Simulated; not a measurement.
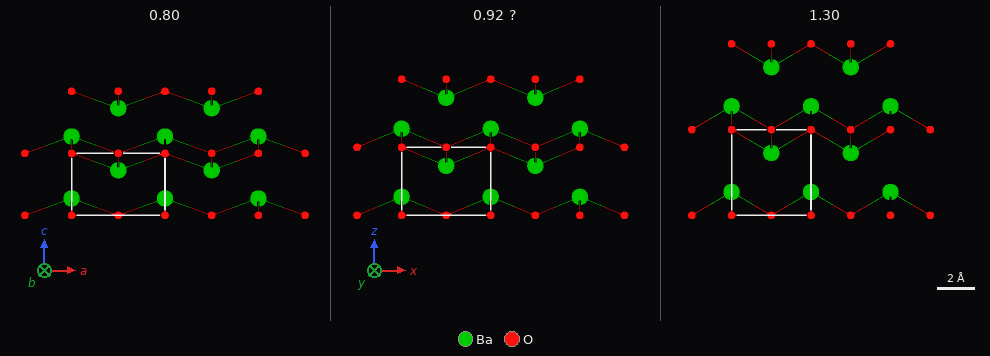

A scan of solid BaO (P4/nmm): the ratio of the cell's length along z to its lengths across, counted as 1 for the reference, is changed at fixed volume (a c/a path), with the atoms kept at their fractional coordinates. x, y and z are the Cartesian axes of the input. A ball-and-stick model of the cell of the calculation, repeated 2 × 1 × 2 with one cell outlined, seen along the b axis.

These are results of DFT PBE, scalar-relativistic, plane waves, PAW, not measurements. Settings: plane-wave cutoff 420 eV; k-point mesh 6 × 6 × 6; occupations gaussian; smearing width 0.05 eV; no spin polarisation. Energies (free energies at the smearing named) are counted from the cell as listed in its source, which wasn't relaxed.

```
axial ratio over its reference value  E − E(ref) (meV/atom)
                                0.80                  211.4
                                0.85                  110.4
                                0.92                      ?
                                0.96                    9.2
                                1.00                    0.0
                                1.05                    2.4
                                1.10                   16.6
                                1.20                   69.7
                                1.30                  144.3
```

### Fill in the missing row.

A straight line between the two neighbours gives 46.0 meV/atom. A cubic through the four nearest rows (0.80, 0.85, 0.96, 1.00) gives, with Lagrange weights, (−0.1400)(211.4) + (0.4655)(110.4) + (0.9545)(9.2) + (−0.2800)(0.0) = 30.6 meV/atom. The calculation gives 31.0 meV/atom, so the cubic is 0.4 meV/atom too low and the straight line 15.0 meV/atom too high, as the curve bends upwards here.

The whole profile:

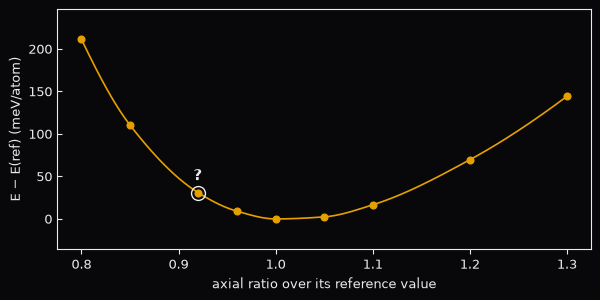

Time and hardware: 9 of the runs behind this (PBE single point; inputs of 4 atoms) needed 8.1 to 9.3 s of wall time each (median 8.3 s), on one thread (processor not recorded). The program was a development build.
